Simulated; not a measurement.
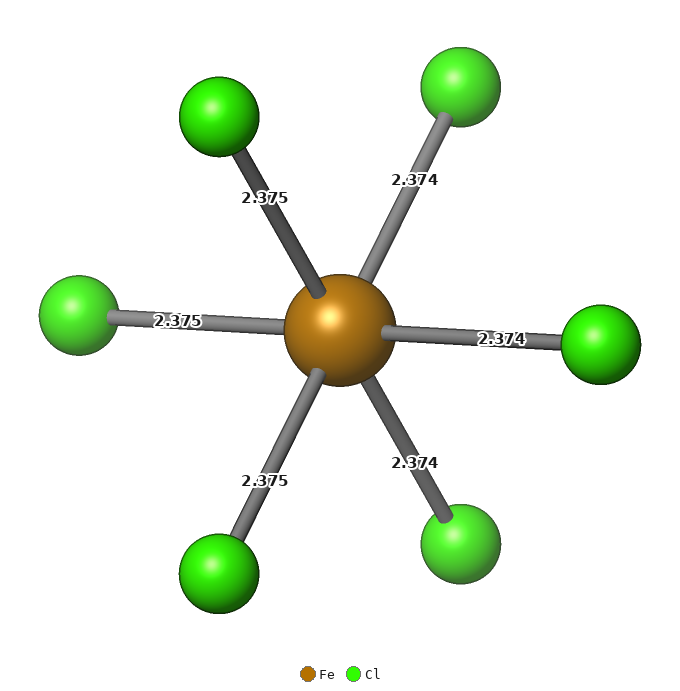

The surroundings of site Fe1 (at 0.000, 0.000, 0.333) in FeCl3 (R-3, No. 148), with bond lengths in Å.

Source of the atomic positions: the input geometry of an electronic-structure calculation (not necessarily at equilibrium).

```
CELL_PARAMETERS angstrom
5.89687 0.00000 0.00000
-2.94844 5.10684 0.00000
0.00000 0.00000 17.27675
ATOMIC_POSITIONS crystal
Fe 0.00000 0.00000 0.33330
Fe 0.66667 0.33333 0.00003
Cl 0.33300 0.33300 0.07700
Cl 0.66700 0.00000 0.07700
Cl 0.00000 0.66700 0.07700
Cl 0.33367 0.00033 0.25633
Cl 0.99967 0.33333 0.25633
Cl 0.66667 0.66633 0.25633
Fe 0.66667 0.33333 0.66663
Fe 0.33333 0.66667 0.33337
Cl 0.99967 0.66633 0.41033
Cl 0.33367 0.33333 0.41033
Cl 0.66667 0.00033 0.41033
Cl 0.00033 0.33367 0.58967
Cl 0.66633 0.66667 0.58967
Cl 0.33333 0.99967 0.58967
Fe 0.33333 0.66667 0.99997
Fe 0.00000 0.00000 0.66670
Cl 0.66633 0.99967 0.74367
Cl 0.00033 0.66667 0.74367
Cl 0.33333 0.33367 0.74367
Cl 0.66700 0.66700 0.92300
Cl 0.33300 0.00000 0.92300
Cl 0.00000 0.33300 0.92300
```

Bond valence s = exp((R0 − d)/b), R0 fitted to published crystal structures with b = 0.37 Å; R0 in Å: Fe2+–Cl 2.073; Fe3+–Cl 2.086.

**Which oxidation state of Fe do these bonds support?**

With the Fe2+ parameters the computed sum is 3 × 0.443 + 3 × 0.442 = 2.66. With the Fe3+ parameters the computed sum is 3 × 0.459 + 3 × 0.458 = 2.75. The sum matches its own assumption best for Fe3+, which also balances the formula's charge.

**And over the whole structure?**

```json
{"site": "Fe1", "x, y, z": "0.000, 0.000, 0.333", "formal valence": "+3", "bond-valence sum": "2.78", "difference": "-0.22"}
{"site": "Cl1", "x, y, z": "0.333, 0.333, 0.077", "formal valence": "−1", "bond-valence sum": "0.93", "difference": "-0.07"}
```

These sums include all anions within 5 Å. The global instability index (root mean square of the differences over all atoms) is 0.13 v.u.: moderate strain, common in real structures. The cell was not relaxed for this table, and a volume that is off by a few per cent shifts all sums together.

Timing: the run behind this (8 atoms in its input) needed 31 s of wall time on 2 threads (processor not recorded). The program was a development build.
